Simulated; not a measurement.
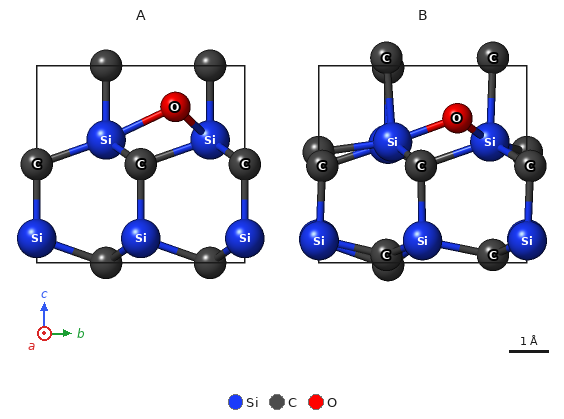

Two geometries of a defect cell of composition Si₈C₈O (coarse preliminary run), drawn at one scale. One is the start of a relaxation, the other its converged end. The picture is a ball-and-stick view of the cell of the calculation, reduced to other axes (origin shifted), seen along the a axis. Lengths and directions refer to the drawn axes.

Method: DFT PBE, scalar-relativistic, plane waves, PAW. (plane-wave cutoff 420 eV; k-point mesh 1 × 1 × 1; occupations gaussian; smearing width 0.01 eV; no spin polarisation; atoms relaxed in a fixed cell; force threshold 0.025 eV/Å; at most 45 steps)

Question: Which of the two is the end point?

Answer: Structure B is the relaxed one. Case: O interstitial, charge +0, atoms relaxed at the host's cell. The atom that moves furthest is a C atom (0.31 Å along +c). By element the largest moves are C 0.31 Å, O 0.29 Å, Si 0.13 Å. The cell stays as it was. Among the contacts that change: C–Si 1.907 → 2.239 Å, C–Si 1.907 → 2.171 Å, O–Si 1.976 → 1.778 Å, C–Si 1.893 → 1.783 Å. Among the angles between lasting bonds that change: C–Si–C 109.4° → 93.7°, Si–C–Si 109.4° → 99.3°, C–Si–O 64.6° → 74.1°. Over 17 accepted moves (18 points after the start) the energy falls by 1.952 eV per cell of the calculation. Largest force component: 1.6 eV/Å at the start, 0.0048 eV/Å at the end. 1 step only repeated the SCF at the same geometry.

Limits of the set-up: the periodic images lie only 5.1 Å apart, so the values are limited by the cell's size.

Time and hardware: the PBE relaxation behind this (17 atoms in its input) took 8.7 s of wall time on 4 threads of Arm Neoverse V2, with a peak memory of 0.33 GiB. Command: `dft run input.yaml --threads 4 --pin off --max-ram 8192MiB --backend cpu --events-out ev --progress --plain --runs-dir out`. The machine was shared with other jobs. The program was a development build.
